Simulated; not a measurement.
## Single-point calculation of GaAs (part 1 of 2)

System: GaAs (slab, 16 atoms in the cell).
Method: DFT PBE, scalar-relativistic, plane waves, PAW, no spin polarisation.

The structure derives from an entry of the Crystallography Open Database. It belongs to a series of runs on one base structure; here: the slab at its places in the relaxed adsorbed structure. Figures and captions count atoms from 1; the log counts them from 0 in places.

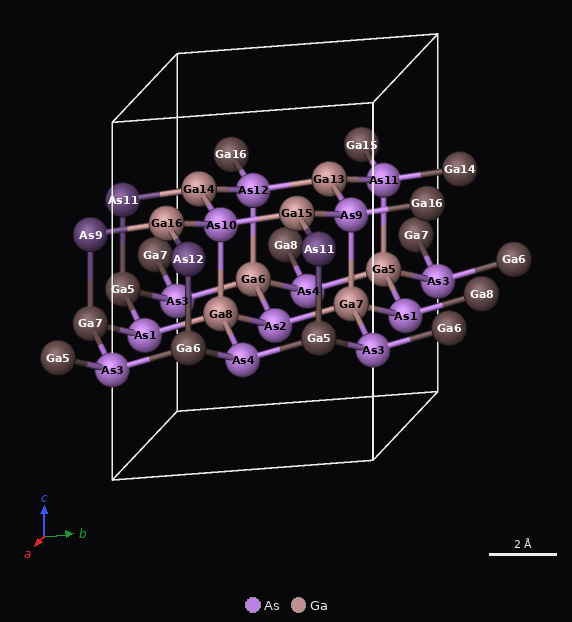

Figure 1. The input geometry (ball-and-stick view of the cell of the calculation, with the vacuum cut short, seen slightly off an axis; neighbours outside the cell are drawn fainter; atoms are numbered from 1 in the order of the input). An atom can appear more than once, as a periodic image.

**The input**
```yaml
crystal:
  lattice:
    - [8.1252007246, 0.0, 0.0]
    - [-4.0626003623, 7.0366302384, 0.0]
    - [0.0, 0.0, 24.1325741319]
  atoms:
    - { symbol: As, position: [0.5, 0.0, 0.3315021413] }
    - { symbol: As, position: [0.5, 0.5, 0.3315021413] }
    - { symbol: As, position: [0.0, 0.0, 0.3315021413] }
    - { symbol: As, position: [0.0, 0.5, 0.3315021413] }
    - { symbol: Ga, position: [0.1666666667, 0.8333333333, 0.3658654389] }
    - { symbol: Ga, position: [0.1666666667, 0.3333333333, 0.3658654389] }
    - { symbol: Ga, position: [0.6666666667, 0.8333333333, 0.3658654389] }
    - { symbol: Ga, position: [0.6666666667, 0.3333333333, 0.3658654389] }
    - { symbol: As, position: [0.6663106465, 0.8333489311, 0.4799763029] }
    - { symbol: As, position: [0.666813635, 0.3332502151, 0.4800513673] }
    - { symbol: As, position: [0.1663442749, 0.833354214, 0.4803296314] }
    - { symbol: As, position: [0.1666697111, 0.3333815331, 0.4799654752] }
    - { symbol: Ga, position: [0.333037175, 0.666596273, 0.5007446131] }
    - { symbol: Ga, position: [0.333527018, 0.1669251497, 0.5007454179] }
    - { symbol: Ga, position: [0.8327848041, 0.6665365889, 0.500766569] }
    - { symbol: Ga, position: [0.8334402601, 0.1666007157, 0.5007996043] }
basis:
  ecutwfc: 420
kpoints:
  mp_grid: { grid: [2, 2, 1] }
hamiltonian:
  xc: pbe
scf:
  occupations: { method: gaussian, width: 0.05 }
output:
  forces: true
  eigenvalues: true
  write_density: true
  volumetric_format: npy
efield:
  axis: 3
  dipole_correction: true
  ramp_width: 0.04
```

Machine: 4 threads of Intel Xeon @ 2.50GHz (Skylake/Cascade Lake), 32 GiB of memory available, shared host.

Command:
```bash
dft run input.yaml --threads 4 --pin off --max-ram 10240MiB --backend cpu --events-out ev --progress --plain --runs-dir out
```

**Output**
```
Engine: dft, x86_64-unknown-linux-gnu
Pseudopotentials: kind: paw
Pseudopotential: As, paw, valence charge 15, recommended cutoff 420 eV (normal), As.paw
Pseudopotential: Ga, paw, valence charge 13, recommended cutoff 420 eV (normal), Ga.paw
Functional definition: PBE
  parameter kappa = 0.804
  parameter beta = 0.06672455060314922
  exchange = pbe_x(kappa = kappa, mu = beta*pi^2/3)
  correlation = pbe_c(beta = beta)
Crystal: 16 atoms, lattice volume = 1379.757 Å³
Basis set: ecut = 420 eV, 26991 PW (Γ), exchange–correlation on 120×120×324 points (8 copies of the dense FFT grid, shifted against one another)
Bands: 135, of which v1, the nominal top of the filled ones, is band 112 counted from 1 (111 counted from 0)
Symmetry: 1 space group operations
Space group: P1 (ITA 1), of the structure as read, at distance tolerance 1.1e-4 Å
k-points: 4
Non-local potential: As, projectors of the file, l = 0: 2, l = 1: 2, l = 2: 3, l = 3: 1
Non-local potential: Ga, projectors of the file, l = 0: 2, l = 1: 2, l = 2: 3, l = 3: 1
PAW form: soft (Blöchl's): semilocal exchange-correlation on the pseudo side does not see the compensation charge
PAW one-centre angular grid: As, 590 points (default); XC on 64 Gauss nodes
PAW one-centre angular grid: Ga, 590 points (default); XC on 64 Gauss nodes
Initial density: superposition of atomic densities (neutral atoms: chi_scale 0, normalization atom), corrected by the library's trained network
Initial wavefunctions: pseudopotential atomic-orbital guess
Functional: x = pbe(κ = 0.804, μ = 0.2195149727645171), c = pbe(β = 0.06672455060314922)
SCF iter   1: F=—  HF=-69112.612742 eV  |F-HF|=—  |Δ(HF+E_count)|=         —  Δρ=1.57e-3  dr2=1.28e-1  ethr=1.77e-3  p=0.537 e·Å  D=7.04e-2 V/Å  ΔV_dip=-1.70 eV  dr2_dipole=3.35e-2  V_vac-E_F(+/−)=3.69/5.39 eV  ⟨swp⟩=6.0  Hψ=1998  notcnv=0  defer=30
efield: sawtooth ramp at fractional position 0.8962 (placed from the atoms, in the widest stretch of the axis that holds none; the zero of the levels goes with the place), width 0.0400; the density the first Hamiltonian is built on has a dipole p = 0.537 e·Å; the dipole correction subtracts the counter field D = 7.04e-2 V/Å, which shifts the + side's vacuum level by -1.70 eV against the − side's; the planar-averaged density in the ramp window peaks in size at 6.6e-6 e/Å³
preconditioner: auto → LDOS  [insulator: Δε(μ)=0.818 eV  Ē_g=13.729 eV  σ=0.050 eV  W_gap=0.50  n_scr=188 (ndim 8)  ℏωp=12.0 eV  f_vac=0.682  D(μ)=11.31/eV (n_scr^D=50)  ε∞_Penn≈1.8  β→1.0]
SCF iter   2: F=—  HF=-69112.635801 eV  |F-HF|=—  |Δ(HF+E_count)|=   2.31e-2  Δρ=1.82e-3  dr2=2.68e-1  ethr=5.69e-5  p=0.757 e·Å  D=9.93e-2 V/Å  ΔV_dip=-2.40 eV  dr2_dipole=8.36e-2  V_vac-E_F(+/−)=3.13/5.52 eV  ⟨swp⟩=3.0  Hψ=962  notcnv=0  defer=66
SCF iter   3: F=—  HF=-69112.597491 eV  |F-HF|=—  |Δ(HF+E_count)|=   3.83e-2  Δρ=5.56e-4  dr2=2.37e-2  ethr=5.69e-5  p=0.610 e·Å  D=7.99e-2 V/Å  ΔV_dip=-1.93 eV  dr2_dipole=3.48e-3  V_vac-E_F(+/−)=3.54/5.47 eV  ⟨swp⟩=3.0  Hψ=812  notcnv=0  defer=66
SCF iter   4: F=—  HF=-69112.593258 eV  |F-HF|=—  |Δ(HF+E_count)|=   4.23e-3  Δρ=1.11e-4  dr2=6.98e-4  ethr=1.06e-5  p=0.630 e·Å  D=8.26e-2 V/Å  ΔV_dip=-1.99 eV  dr2_dipole=2.46e-5  V_vac-E_F(+/−)=3.47/5.46 eV  ⟨swp⟩=2.0  Hψ=618  notcnv=0  defer=66
SCF iter   5: F=—  HF=-69112.593220 eV  |F-HF|=—  |Δ(HF+E_count)|=   3.78e-5  Δρ=4.50e-5  dr2=2.64e-5  ethr=3.12e-7  p=0.632 e·Å  D=8.28e-2 V/Å  ΔV_dip=-2.00 eV  dr2_dipole=1.16e-6  V_vac-E_F(+/−)=3.47/5.47 eV  ⟨swp⟩=2.0  Hψ=763  notcnv=0  defer=66
SCF iter   6: F=—  HF=-69112.593456 eV  |F-HF|=—  |Δ(HF+E_count)|=   2.36e-4  Δρ=1.75e-5  dr2=2.99e-6  ethr=1.18e-8  p=0.632 e·Å  D=8.29e-2 V/Å  ΔV_dip=-2.00 eV  dr2_dipole=7.98e-8  V_vac-E_F(+/−)=3.47/5.47 eV  ⟨swp⟩=2.0  Hψ=829  notcnv=0  defer=66
SCF iter   7: F=—  HF=-69112.593460 eV  |F-HF|=—  |Δ(HF+E_count)|=   4.09e-6  Δρ=6.64e-6  dr2=7.62e-7  ethr=1.34e-9  p=0.632 e·Å  D=8.29e-2 V/Å  ΔV_dip=-2.00 eV  dr2_dipole=5.39e-9  V_vac-E_F(+/−)=3.47/5.47 eV  ⟨swp⟩=2.0  Hψ=763  notcnv=0  defer=66
SCF iter   8: F=—  HF=-69112.593462 eV  |F-HF|=—  |Δ(HF+E_count)|=   2.04e-6  Δρ=2.60e-6  dr2=1.30e-7  ethr=3.40e-10  p=0.632 e·Å  D=8.29e-2 V/Å  ΔV_dip=-2.00 eV  dr2_dipole=1.30e-9  V_vac-E_F(+/−)=3.47/5.47 eV  ⟨swp⟩=2.0  Hψ=587  notcnv=0  defer=66
SCF iter   9: F=-69112.593462 eV  HF=-69112.593462 eV  |F-HF|=1.44e-7  |Δ(HF+E_count)|=   4.92e-7  Δρ=1.12e-6  dr2=2.60e-8  ethr=4.46e-11  p=0.632 e·Å  D=8.29e-2 V/Å  ΔV_dip=-2.00 eV  dr2_dipole=3.09e-10  V_vac-E_F(+/−)=3.47/5.47 eV  ⟨swp⟩=18.0  Hψ=2697  notcnv=0
SCF 1 converged in 9 iterations: F = -69112.593462 eV  dr2 = 2.60e-8
  greatest PAW one-centre occupation: 0.999 electrons in one spin orbital (limit 2), on the As atom at site 1 (counted from 0), in its partial waves of l = 2
```

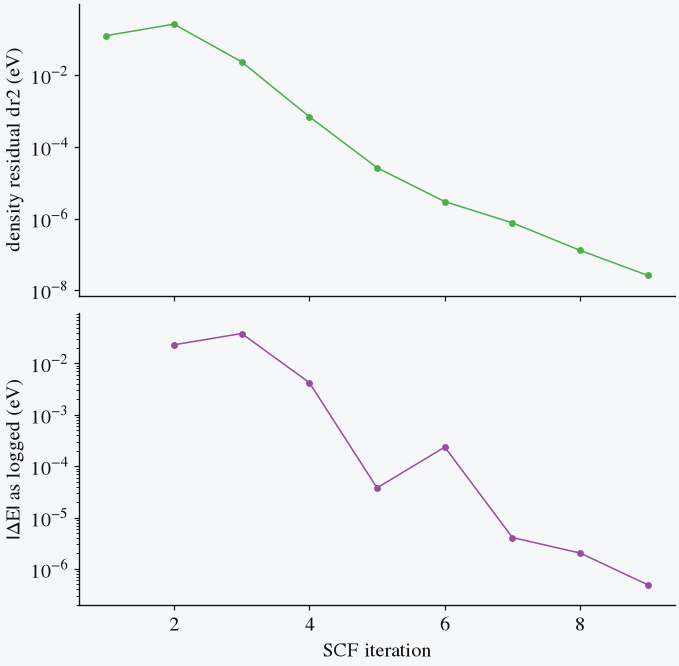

Figure 2. Convergence of the self-consistent field: density residual dr2 and size of the energy change against the SCF iteration. The residual comes down, with one marked jump up, by a factor of about 2, at step 2.

```
SCF converged after 9 iterations
Free energy (F): -69112.593462 eV
Harris-Foulkes:  -69112.593462 eV  (|F-HF|=1.44e-7)
Internal energy: -69112.579358 eV  (E = F + TS)
E sigma→0 (E₀):  -69112.586410 eV
Entropy (-TS):   -0.014105 eV (-0.882 meV/atom)
Fermi energy:    -1.103912 eV
Dipole field:    D = 0.082887 V/Å  (p = 0.632017 e·Å, saw-weighted, corrected)
Work function:   Φ+ = 3.4660 eV   Φ− = 5.4662 eV
Levels:          The Fermi level and band energies are counted from a zero that moves with the ramp; work functions are not
--- Per-component energies (eV) ---
  E_band       = -4594.928556
  E_kinetic    = 1738.074749
  E_local      = -208201.401231  (includes V_loc(G=0)·N_el)
  E_nonlocal   = -1976.529405
  E_hartree    = 103172.776487
  E_xc         = -1179.931345
  E_vxc        = -1087.578731  (∫ρ·V_xc dr)
  E_paw        = -30579.359636  (= ΣΔE_a)
  E_vpaw       = -1412.025516  (= ΣTr[D̂ρ^β])
  E_aug_tail   = -0.000899  (compensation charges beyond the density's cutoff)
  E_efield     = 0.026193  (sawtooth field / dipole correction)
  E_vefield    = -1.031584  (∫n·V_field dr)
  E_ewald      = 67913.765729
  E_smearing   = -0.014105  (= −TS)
  E_closure    = -0.000000  (closes the sum)
  Σ components = -69112.593462   (vs F -69112.593462, Δ=0.00e0)
--- Forces (eV/Å), atoms counted from 1 ---
  atom   1  As    -0.00106512    -0.00019510     0.17418538
  atom   2  As    -0.00005649    -0.00010571     0.17450593
  atom   3  As     0.00003387    -0.00027510     0.17419958
  atom   4  As    -0.00033183     0.00060521     0.17403204
  atom   5  Ga    -0.00003034    -0.00016769    -0.16474524
  atom   6  Ga    -0.00093262    -0.00038107    -0.17651558
  atom   7  Ga    -0.00012514     0.00104523    -0.17604121
  atom   8  Ga     0.00127975    -0.00050715    -0.17410502
  atom   9  As     0.00484081    -0.00076756     0.00590614
  atom  10  As    -0.00322687     0.00142393     0.00258741
  atom  11  As    -0.00204227     0.00258588    -0.00604452
  atom  12  As     0.00157810    -0.00393221     0.00582142
  atom  13  Ga    -0.00340041     0.00444057    -0.00219305
  atom  14  Ga    -0.00200269    -0.00803451    -0.00370755
  atom  15  Ga     0.00584716     0.00507010    -0.00401664
  atom  16  Ga    -0.00036619    -0.00080470    -0.00385882
  max |Σ_I F_I| component: 1.03e-5 eV/Å
--- Band table (eV) ---
  k-point 0: bands = ["-36.9557", "-36.9557", "-36.9552", "-36.9550", "-36.9543", "-36.9540", "-36.9500", "-36.9500", "-36.9321", "-36.9316", "-36.9308", "-36.9297", "-36.9296", "-36.9294", "-36.9293", "-36.9286", "-36.9285", "-36.9261", "-36.9239", "-36.9239", "-35.7648", "-35.7648", "-35.7642", "-35.7642", "-35.7641", "-35.7633", "-35.7632", "-35.7630", "-35.7355", "-35.7355", "-35.7348", "-35.7346", "-35.7346", "-35.7344", "-35.7344", "-35.7344", "-35.7285", "-35.7276", "-35.7273", "-35.7272", "-16.8073", "-16.7855", "-16.7854", "-16.7851", "-16.7208", "-16.7203", "-16.7201", "-16.7000", "-16.7000", "-16.6933", "-16.6930", "-16.6923", "-16.6625", "-16.6624", "-16.6618", "-16.6493", "-16.6492", "-16.6197", "-16.6195", "-16.6188", "-15.6308", "-15.6193", "-15.6193", "-15.6192", "-15.5849", "-15.5848", "-15.5840", "-15.5577", "-15.5576", "-15.5574", "-15.5568", "-15.5568", "-15.5072", "-15.5068", "-15.5068", "-15.4945", "-15.4945", "-15.4690", "-15.4686", "-15.4685", "-13.6780", "-12.3195", "-12.3190", "-12.3137", "-12.0780", "-10.7797", "-10.7790", "-10.7789", "-8.3659", "-8.3635", "-8.3628", "-7.0194", "-7.0189", "-7.0161", "-5.9405", "-4.1215", "-4.1211", "-4.1204", "-3.6446", "-3.6421", "-3.6317", "-3.2113", "-2.7362", "-2.7360", "-2.4112", "-2.4112", "-2.4109", "-2.1158", "-2.1128", "-2.1119", "-1.2886", "-1.1039", "-1.1039", "-0.3850", "-0.3802", "-0.3800", "0.0349", "0.0365", "0.0371", "0.0504", "0.9930", "0.9982", "0.9988", "1.0716", "2.0374", "2.0415", "2.0421", "2.4923", "2.4927", "2.4957", "3.3500", "3.6543", "3.6545", "3.8378", "4.2782"]
```

The PBE single point behind this (16 atoms in its input) took 11 s of wall time on 4 threads of Intel Xeon Platinum 8259CL (Skylake/Cascade Lake). The machine was shared with other jobs. The program was a development build.
